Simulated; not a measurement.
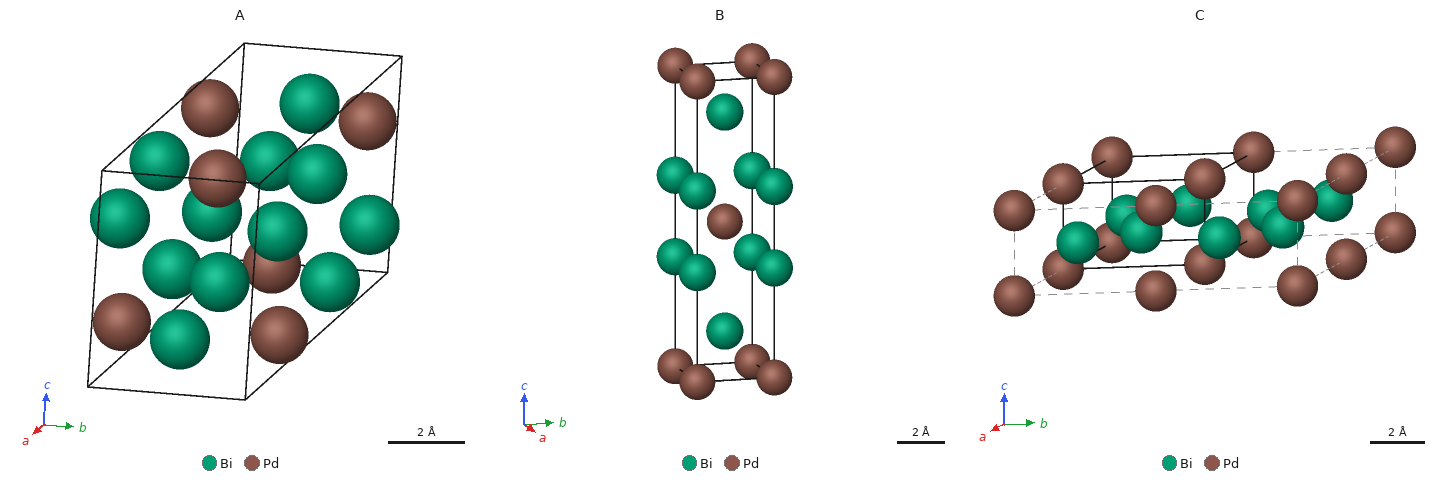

Three structures of Bi2Pd, each relaxed to rest (conventional cells in solid outline, small ones repeated, each panel with its own scale). Method: DFT PBE, scalar-relativistic, plane waves, PAW, without spin polarisation.

**What are the structures shown?**

A: 12 atoms a cell on a base-centred monoclinic lattice, C2/m; B: 6 atoms a cell on a body-centred tetragonal lattice, I4/mmm; C: AlB₂ type, P6/mmm.

**Which of these is lowest in energy, and how far above it do the others lie?**

A, then B (+29 meV/atom) and C (+471 meV/atom), energies at zero smearing.

**Collect the results in a table.**

| panel | structure | E − E(lowest) (meV/atom) | volume (Å³/atom) | gap (eV) |
| --- | --- | --- | --- | --- |
| A | C2/m | 0 | 26.2 | metal |
| B | I4/mmm | 29 | 25.5 | metal |
| C | P6/mmm | 471 | 26.5 | metal |

Some of these may be structure types tried for this composition rather than known phases, and the most stable form need not be among them. Gaps are taken on the k-mesh, the band path or extra points of each run.

Wall-clock times: PBE single point (6 atoms), 22 s; PBE cell relaxation (2 runs, 3 to 6 atoms), 35 s to 11 min each. They ran on one thread of Arm Neoverse V1 or Intel Xeon 6975P-C (Granite Rapids), where recorded. The times give a sense of scale, and aren't a controlled comparison. Some hosts were shared with other jobs. The program was a development build.
